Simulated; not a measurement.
**PW$_{14}$S$_{27}$ (cell charge −1, with a compensating background) (cell with a defect): density, localisation and related maps**

Input

```
crystal:
  lattice:
    - [7.8852229175, -2.7315213444, 0.0]
    - [-6.308178334, -5.4630426888, 0.0]
    - [0.0, 0.0, -12.1448340132]
  atoms:
    - { symbol: W, position: [0.0952380952, 0.619047619, 0.2494513332] }
    - { symbol: W, position: [0.3808567589, 0.4763459137, 0.2490866044] }
    - { symbol: W, position: [0.9523386277, 0.1906627035, 0.2490919019] }
    - { symbol: W, position: [0.6669177262, 0.3334289554, 0.2490866044] }
    - { symbol: W, position: [0.2379398006, 0.047367988, 0.2490866044] }
    - { symbol: W, position: [0.8097526472, 0.7619470866, 0.2490919019] }
    - { symbol: W, position: [0.5236230108, 0.9045330671, 0.2490919019] }
    - { symbol: W, position: [0.3330541481, 0.6667603566, 0.7510685295] }
    - { symbol: W, position: [0.6185917005, 0.5235090366, 0.7506434761] }
    - { symbol: W, position: [0.1907766777, 0.2379398068, 0.7506434761] }
    - { symbol: W, position: [0.90513478, 0.3812315662, 0.7510685295] }
    - { symbol: W, position: [0.4763459075, 0.0956940138, 0.7506434761] }
    - { symbol: W, position: [0.0475253577, 0.8091509343, 0.7510685295] }
    - { symbol: W, position: [0.7619047619, 0.9523809524, 0.7502482346] }
    - { symbol: P, position: [0.0952380952, 0.619047619, 0.8837297453] }
    - { symbol: S, position: [0.3805819993, 0.4762914673, 0.8801434962] }
    - { symbol: S, position: [0.9524647216, 0.190398871, 0.8799315865] }
    - { symbol: S, position: [0.6671380394, 0.333703715, 0.8801434962] }
    - { symbol: S, position: [0.2379942469, 0.0471476749, 0.8801434962] }
    - { symbol: S, position: [0.8093627208, 0.7618209927, 0.8799315865] }
    - { symbol: S, position: [0.5238868433, 0.9049229934, 0.8799315865] }
    - { symbol: S, position: [0.3334443128, 0.6666787524, 0.3788994672] }
    - { symbol: S, position: [0.6190253632, 0.523807396, 0.3786315996] }
    - { symbol: S, position: [0.1904783183, 0.2380751101, 0.3786315996] }
    - { symbol: S, position: [0.904663011, 0.3808414015, 0.3788994672] }
    - { symbol: S, position: [0.4762106042, 0.0952603511, 0.3786315996] }
    - { symbol: S, position: [0.0476069619, 0.8096227033, 0.3788994672] }
    - { symbol: S, position: [0.7619047619, 0.9523809524, 0.378654351] }
    - { symbol: S, position: [0.0952380952, 0.619047619, 0.6215201044] }
    - { symbol: S, position: [0.3806612898, 0.4754012932, 0.6212753113] }
    - { symbol: S, position: [0.9532499487, 0.1902948868, 0.6212306385] }
    - { symbol: S, position: [0.6661685748, 0.3336244245, 0.6212753113] }
    - { symbol: S, position: [0.2388844211, 0.0481171395, 0.6212753113] }
    - { symbol: S, position: [0.8084735095, 0.7610357656, 0.6212306385] }
    - { symbol: S, position: [0.5239908275, 0.9058122048, 0.6212306385] }
    - { symbol: S, position: [0.3323904299, 0.6664583152, 0.119305754] }
    - { symbol: S, position: [0.6190576023, 0.5238636385, 0.1196203754] }
    - { symbol: S, position: [0.1904220757, 0.2380511067, 0.1196203754] }
    - { symbol: S, position: [0.9054964567, 0.3818952844, 0.119305754] }
    - { symbol: S, position: [0.4762346076, 0.0952281119, 0.1196203754] }
    - { symbol: S, position: [0.0478273991, 0.8087892575, 0.119305754] }
    - { symbol: S, position: [0.7619047619, 0.9523809524, 0.1196100094] }
  host:
    lattice:
      - [3.154089167, 0.0, 0.0]
      - [-1.5770445835, 2.7315213444, 0.0]
      - [0.0, 0.0, 12.1448340132]
    atoms:
      - { symbol: W, position: [0.3333333333, 0.6666666667, 0.75] }
      - { symbol: W, position: [0.6666666667, 0.3333333333, 0.25] }
      - { symbol: S, position: [0.3333333333, 0.6666666667, 0.1203422033] }
      - { symbol: S, position: [0.6666666667, 0.3333333333, 0.6203422033] }
      - { symbol: S, position: [0.3333333333, 0.6666666667, 0.3796577967] }
      - { symbol: S, position: [0.6666666667, 0.3333333333, 0.8796577967] }
total_charge: -1
basis:
  ecutwfc: 420
  xc_grid: 2
kpoints:
  mp_grid: { grid: [2, 2, 2], shift: [0.0, 0.0, 0.0] }
hamiltonian:
  xc: pbe
  dispersion: d3bj
scf:
  occupations: { method: gaussian, width: 0.01 }
output:
  forces: true
  stress: false
  eigenvalues: true
  charged_corrections:
    defect_position: [0.0952381, 0.61904762, 0.8796578]
    epsilon: [[14.17, 0.0, 0.0], [0.0, 14.17, 0.0], [0.0, 0.0, 6.6534]]
  write_density: true
  write_potential: true
  elf: true
  volumetric_format: npy
relax:
  adjacent_minimum: "off"
  f_tol: 0.025
  max_steps: 45
```

Command:

```sh
dft run input.yaml --threads 4 --pin off --max-ram 6144MiB --backend cpu --events-out ev --progress --plain --runs-dir out
```

The fields are those of the relaxed geometry.

The calculation used DFT PBE+D3(BJ), scalar-relativistic, plane waves, PAW.

In a PAW calculation such maps are meaningful between the atoms, not at the nuclei.

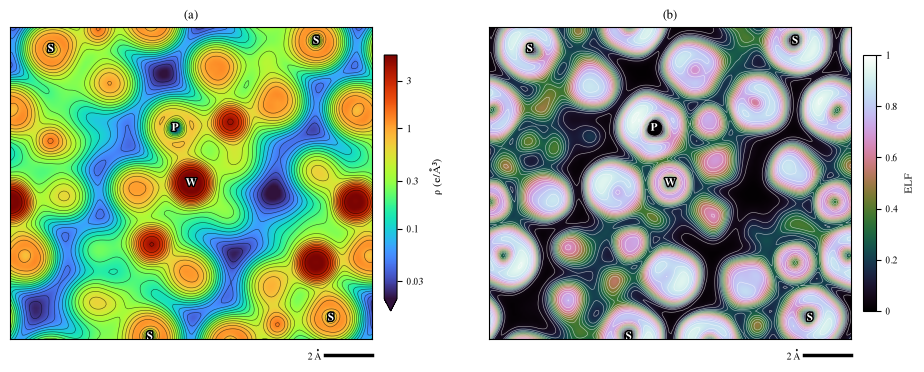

Figure 1. (a) valence pseudo-density; (b) ELF on the (111) plane of the calculation cell.

What do the fields say about this system?

The section cuts through W, P and S sites.
Atoms just off the plane (W, 0.3 Å away and S, 0.3 Å away) can leave unmarked features too.
P–W (2.44 Å): ρ at the midpoint is about 0.62 e/Å³; the ELF peaks at about 0.80 in the valence shell of P, 0.9 Å from its nucleus, and is about 0.55 at the midpoint.
Between the atoms the lowest density in this plane is 0.02 e/Å³.
The features right at W lie inside the PAW spheres, where the map follows smoothed inner orbitals and isn't to be read closely.

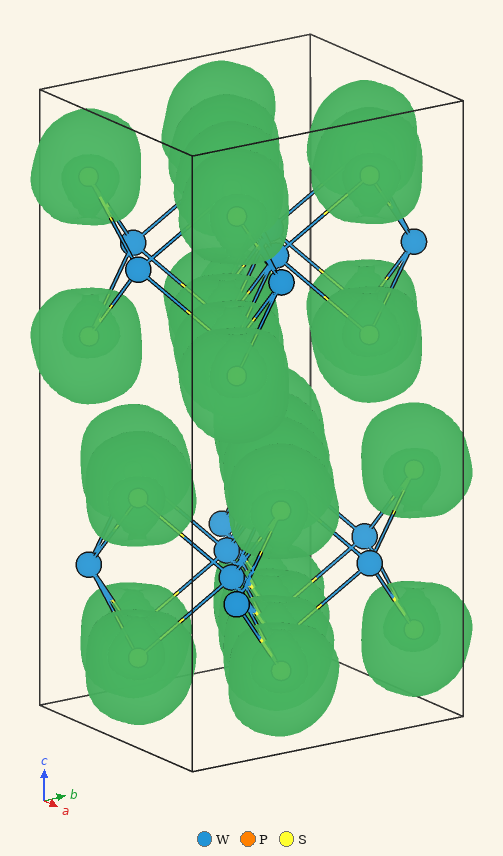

Figure 2. Isosurface of the ELF at 0.7 (green), seen slightly off an axis. Only the valence region is drawn (cores and ρ < 0.01 e/Å³ removed). Sticks mark near contacts.

Identify the bonds, lone pairs and shells in this picture.

The ELF exceeds this value in one region wrapped around P (its valence shell) and 27 regions wrapped around S (the valence shell of each), counted in one cell of 42 atoms. Any copies at cell faces, edges or corners count once. Profiles from the grid: W–S (2.40 Å): the ELF peaks at about 0.85 in the valence shell of S, 0.8 Å from its nucleus, and is about 0.50 at the midpoint.

Metal or insulator at this level of theory?

It is gapped, with a Kohn–Sham gap of 1.0 eV at the computed k-points, an upper bound to the gap of this method.

The PBE+D3(BJ) relaxation behind this (42 atoms in its input) took 80 s on 4 threads of Arm Neoverse V1, with a peak memory of 3.1 GiB. The machine was shared with other jobs. The program was a development build.
